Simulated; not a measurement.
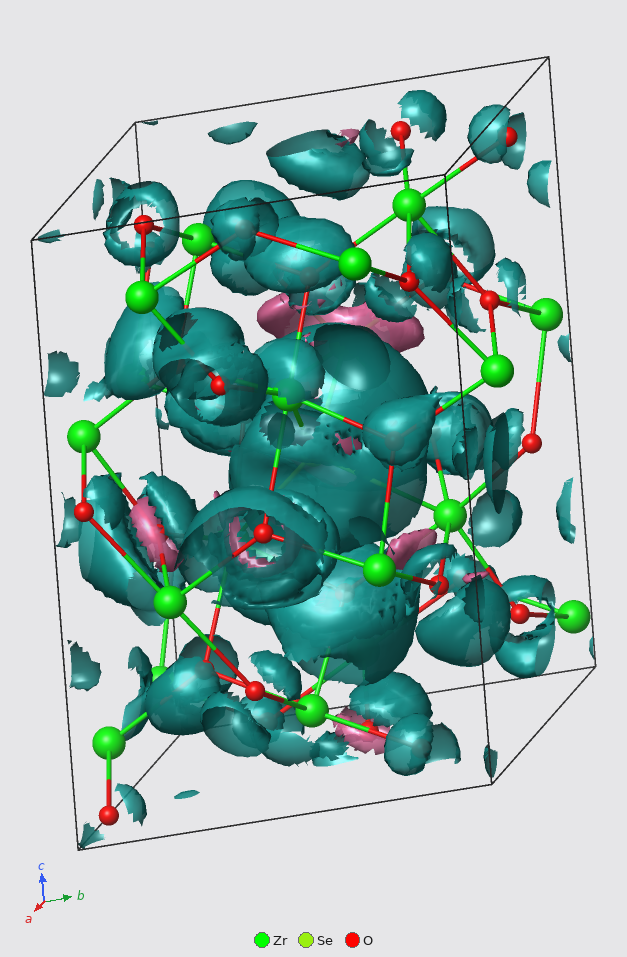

The picture shows: Se on an oxygen site in ZrO2 (48-site supercell, charge +1 at the neutral defect's positions). Change of density from the neutral defect, for each electron removed, positive where density is lost: teal surfaces at +0.003 and pink ones at −0.003 1/Å³, in the supercell (defect at the centre) seen slightly off an axis (the regions close to the nuclei are left out). Cores are masked to 1.0 Å (Zr), 0.8 Å (Se) and 0.6 Å (O).

Host space group P4_2/mnm; k mesh 2×2×1, Gaussian smearing of 0.05 eV; spin-polarised; the charge is compensated by a uniform background, with no correction for the cell's size. The Se atom has relaxed 0.8 Å away from where it was put; distances are from its end position. The host cell comes from a database of computed structures, not from a measurement. Periodic copies of the defect are only 7.6 Å apart, so its states may overlap. The defect started at one place with small seeded moments; other sites and spin states weren't tried.

Theory: DFT PBE, scalar-relativistic, plane waves, PAW.

In a PAW calculation such maps are meaningful between the atoms, not at the nuclei.

Where does the charge come from or go?

Answer. The map is the change of the whole density, so it holds the host's screening as well as the carrier: about 25 % of it stands above the even share that like atoms far from the site hold, and about 40 % lies on the eleven atoms within 3.0 Å of the site, out of 48. The largest shares are on the Se atom at the site (20 %) and one O atom 2.8 Å from the site (under 10 %).
- Shares are sums over atomic cells sized by the Bader volumes.
- The moment goes from 0.0 to 1.0 μB.
- The moment changes by about one μB, so the electron removed is of one spin; this alone doesn't say whether it belongs to the defect or to a host band.

Run times: 4.7 min (charged defect), 12 s (perfect supercell) and 4.4 min (neutral defect), on 4 threads of Arm Neoverse N1 (shared host).
